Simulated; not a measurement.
```
Cd Au
1.0
     2.92790    0.00000    0.00000
    -1.46395    2.53564    0.00000
     0.00000    0.00000    4.47880
Cd Au
1 1
Direct
  0.00000 0.00000 0.00000
  0.33333 0.66667 0.50000
```

Space group P-6m2; a cell that goes back to a database of computed crystals (as listed there, or changed since), not necessarily the ambient phase; computed pressure about 14 GPa in this cell; computed without spin polarisation.

Method: DFT PBEsol, scalar-relativistic, plane waves, PAW.

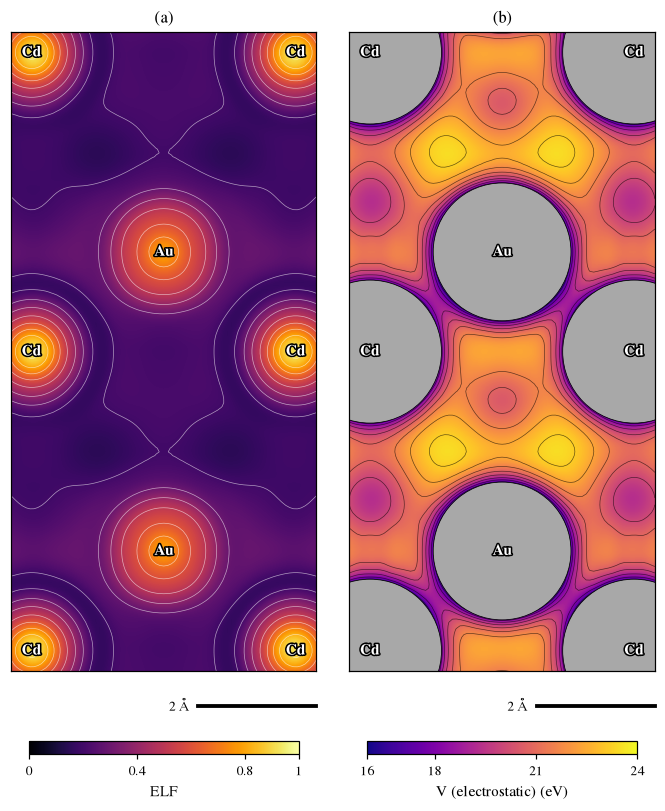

CdAu. (a) electron localisation function; (b) electrostatic potential (local pseudopotential plus Hartree) felt by an electron on the (110) plane of the conventional cell. Grey discs cover the atomic cores in the potential map.

**Read the bonding off the picture.**

The section cuts through Cd and Au sites. Cd–Au (2.81 Å): the ELF is about 0.25 at the midpoint (no localised pair shows between them). The features right at Cd and Au lie inside the PAW spheres, where the map follows smoothed inner orbitals and isn't to be read closely. Outside the cores the potential energy rises away from the atoms and is highest about 1.9 Å from the nearest atoms; its zero is arbitrary.

Cost: the PBEsol single point behind this (2 atoms in its input) needed 8.7 s of wall time on one thread of Intel Xeon Gold 6455B (Sapphire Rapids), with a peak memory of 0.47 GiB. The command was `dft run input.yaml --threads 1 --pin off --max-ram 2048MiB --backend cpu --events-out ev --progress --plain --runs-dir out`. The host was shared, and the program was a development build.
